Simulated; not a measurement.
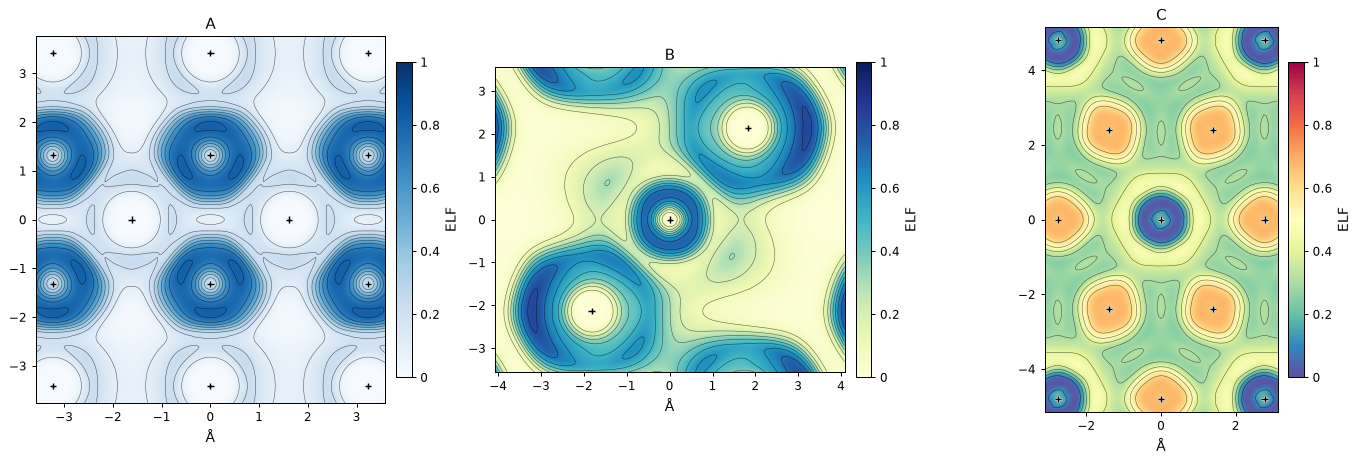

The ELF of 3 systems, each on a plane through atoms (crosses mark nuclei in the plane).

All numbers below come from DFT PBE, scalar-relativistic, plane waves, PAW.

System 1: TaTe₂, the (110) plane of the conventional cell. Space group P-3m1; a cell that goes back to a database of computed crystals (as listed there, or changed since), not necessarily the ambient phase; computed without spin polarisation.

```cif
data_structure
_symmetry_space_group_name_H-M 'P 1'
_symmetry_Int_Tables_number 1
_cell_length_a 3.7017
_cell_length_b 3.7017
_cell_length_c 7.4592
_cell_angle_alpha 90.000
_cell_angle_beta 90.000
_cell_angle_gamma 120.000
_cell_volume 88.51
loop_
_atom_site_label
_atom_site_type_symbol
_atom_site_fract_x
_atom_site_fract_y
_atom_site_fract_z
_atom_site_occupancy
Ta1 Ta 0.00000 0.00000 0.00000 1
Te1 Te 0.66667 0.33333 0.75560 1
Te2 Te 0.33333 0.66667 0.24440 1
```

System 2: AlPt₃, the (001) plane of the calculation cell. Space group Pm-3m; a cell that goes back to a database of computed crystals (as listed there, or changed since), not necessarily the ambient phase.

```
Al Pt
1.0
    -3.91933    3.91933    0.00000
     0.00000    3.91933   -3.91933
    -3.91933    0.00000   -3.91933
Al Pt
2 6
Direct
  0.00000 0.00000 0.00000
  0.50000 0.50000 0.50000
  0.50000 0.00000 0.50000
  0.00000 0.50000 0.00000
  0.00000 0.50000 0.50000
  0.50000 0.00000 0.00000
  0.00000 0.00000 0.50000
  0.50000 0.50000 0.00000
```

System 3: SnO₂, the (110) plane of the conventional cell. Space group P4₂/mnm; a cell that goes back to a database of computed crystals (as listed there, or changed since), not necessarily the ambient phase.

### Which map belongs to which system?

Panel A is system 3, SnO₂: the plane holds Sn and O. Sn–O (2.09 Å): the ELF peaks at about 0.80 in the valence shell of O, 0.6 Å from its nucleus, and is about 0.25 at the midpoint: no localised pair shows between them. Panel B is system 1, TaTe₂: the plane holds Ta and Te. Ta–Te (2.81 Å): the ELF peaks at about 0.65 in the valence shell of Te, 1.3 Å from its nucleus, and is about 0.55 at the midpoint. Panel C is system 2, AlPt₃: the plane holds Al and Pt. Pt–Pt (2.77 Å): the ELF is about 0.30 at the midpoint (no localised pair shows between them).

Time and hardware: 3 timed runs behind this (PBE cell relaxation; inputs of 3 to 8 atoms) took 31 to 47 s of wall time each, on 1 to 2 threads of Arm Neoverse V1 or Intel Xeon 6975P-C (Granite Rapids). Launch command of the longest: `dft run input.yaml --threads 2 --pin off --max-ram 5120MiB --backend cpu --events-out ev --progress --plain --runs-dir out`. The hosts were shared, and the program was a development build.
